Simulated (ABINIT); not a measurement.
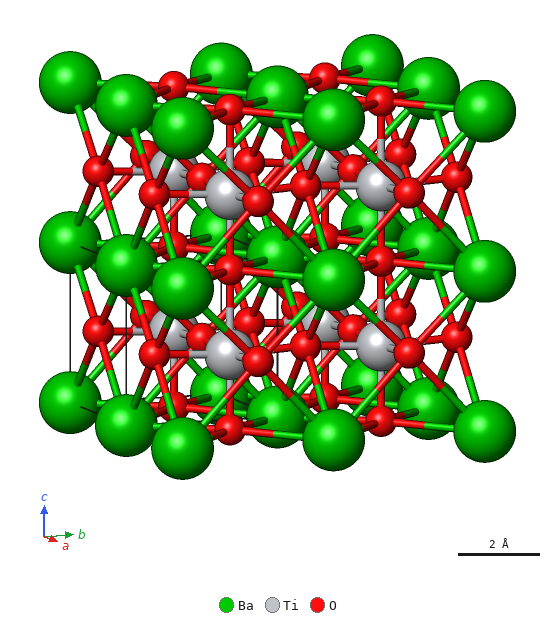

Figure 1. The input geometry (ball-and-stick view of the cell of the calculation, repeated 2 × 2 × 2, seen slightly off an axis). An atom can appear more than once, as a periodic image.

# Optical-spectrum calculation of BaTiO3 (part 1 of 2)

- system: BaTiO3 (P4mm, 5 atoms in the cell)
- method: Kohn-Sham DFT of a periodic cell, PBE, PseudoDojo NC SR PBE v0.5 stringent, no spin polarisation (ABINIT 10.8.3)

The structure derives from an entry of the Crystallography Open Database.

**Output**
```
.Version 10.8.3 of ABINIT
 DATASET    1 : space group P4 m m (# 99); Bravais tP (primitive tetrag.)
================================================================================
 Values of the parameters that define the memory need for DATASET  1.
     intxc =       0    ionmov =       0      iscf =       7    lmnmax =       8
     lnmax =       8     mgfft =      48  mpssoang =       4    mqgrid =    3001
     natom =       5  nloc_mem =       1    nspden =       1   nspinor =       1
    nsppol =       1      nsym =       8    n1xccc =    2501    ntypat =       3
    occopt =       1   xclevel =       2
       mpw =        5664          nfft =      110592          nkpt =          40
================================================================================
================================================================================

 DATASET    2 : space group P4 m m (# 99); Bravais tP (primitive tetrag.)
================================================================================
 Values of the parameters that define the memory need for DATASET  2.
     intxc =       0    ionmov =       0      iscf =      -2    lmnmax =       8
     lnmax =       8     mgfft =      48  mpssoang =       4    mqgrid =    3001
     natom =       5  nloc_mem =       1    nspden =       1   nspinor =       1
    nsppol =       1      nsym =       8    n1xccc =    2501    ntypat =       3
    occopt =       1   xclevel =       2
       mpw =        5664          nfft =      110592          nkpt =          40
================================================================================
================================================================================

 DATASET    3 : space group P4 m m (# 99); Bravais tP (primitive tetrag.)
================================================================================
 Values of the parameters that define the memory need for DATASET  3.
     intxc =       0    ionmov =       0      iscf =       7    lmnmax =       8
     lnmax =       8     mgfft =      48  mpssoang =       4    mqgrid =    3001
     natom =       5  nloc_mem =       1    nspden =       1   nspinor =       1
    nsppol =       1      nsym =       8    n1xccc =    2501    ntypat =       3
    occopt =       1   xclevel =       2
       mpw =        5664          nfft =      110592          nkpt =          40
================================================================================
================================================================================

--------------------------------------------------------------------------------
------------- Echo of variables that govern the present computation ------------
--------------------------------------------------------------------------------
 -outvars: echo values of preprocessed input variables --------
            acell      7.5585265533E+00  7.5585265533E+00  7.5929195687E+00 Bohr
              amu      1.37327000E+02  4.78800000E+01  1.59994000E+01
           diemac      6.00000000E+00
             ecut      4.20000000E+01 Hartree
           getden1          0
           getden2          1
           getden3          0
           getwfk1          0
           getwfk2          0
           getwfk3          2
             iscf1          7
             iscf2         -2
             iscf3          7
              ixc          11
           jdtset        1    2    3
         kptrlatt        8    0    0      0    8    0      0    0    8
          kptrlen      6.04682124E+01
            natom           5
            nband1         20
            nband2         30
            nband3         26
           nbdbuf1          0
           nbdbuf2          4
           nbdbuf3          0
           ndtset           3
            ngfft          48      48      48
             nkpt          40
            nstep1         80
            nstep2        120
            nstep3         80
             nsym           8
           ntypat           3
        optdriver1          0
        optdriver2          0
        optdriver3          8
           prtden1          1
           prtden2          0
           prtden3          1
        prtebands           0
           prteig           0
           prtevk1          0
           prtevk2          0
           prtevk3          1
            prtwf1          0
            prtwf2          1
            prtwf3          1
           shiftk      5.00000000E-01  5.00000000E-01  5.00000000E-01
          spgroup          99
           tolvrs1     1.00000000E-12
           tolvrs2     0.00000000E+00
           tolvrs3     0.00000000E+00
           tolwfr1     0.00000000E+00
           tolwfr2     1.00000000E-12
           tolwfr3     0.00000000E+00
            typat      1  2  3  3  3
         wfk_task1          0
         wfk_task2          0
         wfk_task3          7
           xangst      0.0000000000E+00  0.0000000000E+00  0.0000000000E+00
                       1.9998999986E+00  1.9998999986E+00  1.9688199987E+00
                       0.0000000000E+00  1.9998999986E+00  2.0773059986E+00
                       1.9998999986E+00  0.0000000000E+00  2.0773059986E+00
                       1.9998999986E+00  1.9998999986E+00  7.6341999948E-02
            xcart      0.0000000000E+00  0.0000000000E+00  0.0000000000E+00
                       3.7792632767E+00  3.7792632767E+00  3.7205305887E+00
                       0.0000000000E+00  3.7792632767E+00  3.9255394170E+00
                       3.7792632767E+00  0.0000000000E+00  3.9255394170E+00
                       3.7792632767E+00  3.7792632767E+00  1.4426547181E-01
             xred      0.0000000000E+00  0.0000000000E+00  0.0000000000E+00
                       5.0000000000E-01  5.0000000000E-01  4.9000000000E-01
                       0.0000000000E+00  5.0000000000E-01  5.1700000000E-01
                       5.0000000000E-01  0.0000000000E+00  5.1700000000E-01
                       5.0000000000E-01  5.0000000000E-01  1.9000000000E-02
            znucl       56.00000   22.00000    8.00000

================================================================================

 chkinp: Checking input parameters for consistency, jdtset=   1.

 chkinp: Checking input parameters for consistency, jdtset=   2.

 chkinp: Checking input parameters for consistency, jdtset=   3.

================================================================================
== DATASET  1 ==================================================================

--- !DatasetInfo
iteration_state: {dtset: 1, }
dimensions: {natom: 5, nkpt: 40, mband: 20, nsppol: 1, nspinor: 1, nspden: 1, mpw: 5664, }
cutoff_energies: {ecut:  42.0, pawecutdg:  -1.0, }
electrons: {nelect:   4.00000000E+01, charge:   0.00000000E+00, occopt:   1.00000000E+00, tsmear:   1.00000000E-02, }
meta: {optdriver: 0, ionmov: 0, optcell: 0, iscf: 7, paral_kgb: 0, }
...

 Exchange-correlation functional for the present dataset will be:
  GGA: Perdew-Burke-Ernzerhof functional - ixc=11
  J.P.Perdew, K.Burke, M.Ernzerhof, PRL 77, 3865 (1996)

 Real(R)+Recip(G) space primitive vectors, cartesian coordinates (Bohr,Bohr^-1):
 R(1)=  7.5585266  0.0000000  0.0000000  G(1)=  0.1323009  0.0000000  0.0000000
 R(2)=  0.0000000  7.5585266  0.0000000  G(2)=  0.0000000  0.1323009  0.0000000
 R(3)=  0.0000000  0.0000000  7.5929196  G(3)=  0.0000000  0.0000000  0.1317016
 Unit cell volume ucvol=  4.3379355E+02 bohr^3
 Angles (23,13,12)=  9.00000000E+01  9.00000000E+01  9.00000000E+01 degrees

 getcut: wavevector=  0.0000  0.0000  0.0000  ngfft=  48  48  48
         ecut(hartree)=     42.000   => boxcut(ratio)=   2.16692

--- Pseudopotential description ------------------------------------------------
- pspini: atom type   1  psp file is ./Ba.upf
  56.00000  10.00000  220125                  znucl, zion, pspdat
12 -101130 3 -1 1950                          pspcod,pspxc,lmax,lloc,mmax
     nproj     2     2     2     2

- pspini: atom type   2  psp file is ./Ti.upf
  22.00000  12.00000  171031                  znucl, zion, pspdat
12 -101130 2 -1 1586                          pspcod,pspxc,lmax,lloc,mmax
     nproj     2     2     2     0

- pspini: atom type   3  psp file is ./O.upf
   8.00000   6.00000  171031                  znucl, zion, pspdat
12 -101130 2 -1 936                           pspcod,pspxc,lmax,lloc,mmax
     nproj     2     2     1     0

   2.25449172E+03                                ecore*ucvol(ha*bohr**3)
--------------------------------------------------------------------------------

================================================================================

--- !BeginCycle
iteration_state: {dtset: 1, }
solver: {iscf: 7, nstep: 80, nline: 4, wfoptalg: 0, }
tolerances: {tolvrs: 1.00E-12, }
...

     iter   Etot(hartree)      deltaE(h)  residm     vres2
 ETOT  1  -136.78945357256    -1.368E+02 2.671E-01 1.724E+03
 ETOT  2  -133.23892798312     3.551E+00 4.125E-02 1.918E+04
 ETOT  3  -137.35260900592    -4.114E+00 5.341E-02 3.388E+02
 ETOT  4  -137.37282616761    -2.022E-02 1.985E-02 2.616E+02
 ETOT  5  -137.42260141396    -4.978E-02 1.900E-03 4.188E+01
 ETOT  6  -137.42519750514    -2.596E-03 8.020E-04 1.896E+01
 ETOT  7  -137.42880737392    -3.610E-03 1.429E-04 9.261E-01
 ETOT  8  -137.42897157434    -1.642E-04 6.039E-05 3.118E-01
 ETOT  9  -137.42903440814    -6.283E-05 1.160E-05 4.697E-02
 ETOT 10  -137.42904326311    -8.855E-06 6.218E-06 3.666E-03
 ETOT 11  -137.42904484775    -1.585E-06 1.217E-06 6.683E-04
 ETOT 12  -137.42904510325    -2.555E-07 6.293E-07 2.292E-04
 ETOT 13  -137.42904521350    -1.103E-07 1.434E-07 3.174E-05
 ETOT 14  -137.42904522858    -1.507E-08 6.935E-08 3.480E-05
 ETOT 15  -137.42904523721    -8.633E-09 1.604E-08 7.000E-06
 ETOT 16  -137.42904523938    -2.171E-09 7.889E-09 1.092E-06
 ETOT 17  -137.42904524005    -6.662E-10 1.869E-09 3.264E-07
 ETOT 18  -137.42904524027    -2.212E-10 9.279E-10 2.754E-07
 ETOT 19  -137.42904524033    -6.119E-11 2.192E-10 8.177E-08
 ETOT 20  -137.42904524036    -3.575E-11 1.095E-10 4.512E-09
 ETOT 21  -137.42904524037    -4.945E-12 2.580E-11 2.160E-09
 ETOT 22  -137.42904524038    -1.017E-11 1.304E-11 3.891E-09
 ETOT 23  -137.42904524037     6.196E-12 3.047E-12 4.031E-08
 ETOT 24  -137.42904524037     5.571E-12 1.594E-12 7.302E-08
 ETOT 25  -137.42904524037    -2.956E-12 3.518E-13 5.658E-08
 ETOT 26  -137.42904524038    -1.083E-11 2.293E-13 1.168E-09
 ETOT 27  -137.42904524038     1.791E-12 6.028E-14 6.571E-10
 ETOT 28  -137.42904524037     6.338E-12 2.400E-14 3.122E-11
 ETOT 29  -137.42904524038    -6.310E-12 6.366E-15 4.676E-12
 ETOT 30  -137.42904524038     3.524E-12 2.735E-15 2.697E-11
 ETOT 31  -137.42904524038     8.527E-14 8.177E-16 1.811E-11
 ETOT 32  -137.42904524038    -2.444E-12 3.524E-16 1.315E-11
 ETOT 33  -137.42904524038    -2.927E-12 1.062E-16 1.307E-11
 ETOT 34  -137.42904524038     1.705E-12 4.695E-17 1.692E-11
 ETOT 35  -137.42904524037     7.077E-12 5.918E-17 1.418E-13

 At SCF step   35       vres2   =  1.42E-13 < tolvrs=  1.00E-12 =>converged.

 Cartesian components of stress tensor (hartree/bohr^3)
  sigma(1 1)= -5.66120489E-05  sigma(3 2)=  0.00000000E+00
  sigma(2 2)= -5.66120489E-05  sigma(3 1)=  0.00000000E+00
  sigma(3 3)= -8.62191679E-05  sigma(2 1)=  0.00000000E+00

--- !ResultsGS
iteration_state: {dtset: 1, }
comment   : Summary of ground state results
lattice_vectors:
- [  7.5585266,   0.0000000,   0.0000000, ]
- [  0.0000000,   7.5585266,   0.0000000, ]
- [  0.0000000,   0.0000000,   7.5929196, ]
lattice_lengths: [   7.55853,    7.55853,    7.59292, ]
lattice_angles: [ 90.000,  90.000,  90.000, ] # degrees, (23, 13, 12)
lattice_volume:   4.3379355E+02
convergence: {deltae:  7.077E-12, res2:  1.418E-13, residm:  5.918E-17, diffor: null, }
etotal    :  -1.37429045E+02
entropy   :   0.00000000E+00
fermie    :   2.47549786E-01
cartesian_stress_tensor: # hartree/bohr^3
- [ -5.66120489E-05,   0.00000000E+00,   0.00000000E+00, ]
- [  0.00000000E+00,  -5.66120489E-05,   0.00000000E+00, ]
- [  0.00000000E+00,   0.00000000E+00,  -8.62191679E-05, ]
pressure_GPa:   1.9559E+00
xred      :
- [  0.0000E+00,   0.0000E+00,   0.0000E+00, Ba]
- [  5.0000E-01,   5.0000E-01,   4.9000E-01, Ti]
- [  0.0000E+00,   5.0000E-01,   5.1700E-01,  O]
- [  5.0000E-01,   0.0000E+00,   5.1700E-01,  O]
- [  5.0000E-01,   5.0000E-01,   1.9000E-02,  O]
cartesian_forces: # hartree/bohr
- [ -0.00000000E+00,  -0.00000000E+00,   7.54521294E-04, ]
- [ -0.00000000E+00,  -0.00000000E+00,  -2.70181573E-03, ]
- [ -0.00000000E+00,  -0.00000000E+00,  -2.02793039E-03, ]
- [ -0.00000000E+00,  -0.00000000E+00,  -2.02793039E-03, ]
- [ -0.00000000E+00,  -0.00000000E+00,   6.00315521E-03, ]
force_length_stats: {min:   7.54521294E-04, max:   6.00315521E-03, mean:   2.70307060E-03, }
...

 Integrated electronic density in atomic spheres:
 ------------------------------------------------
 Atom  Sphere_radius  Integrated_density
    1        2.00000          5.26173791
    2        2.00000          9.39775634
    3        2.00000          6.20784551
    4        2.00000          6.20784551
    5        2.00000          6.21884152
================================================================================

 ----iterations are completed or convergence reached----
```
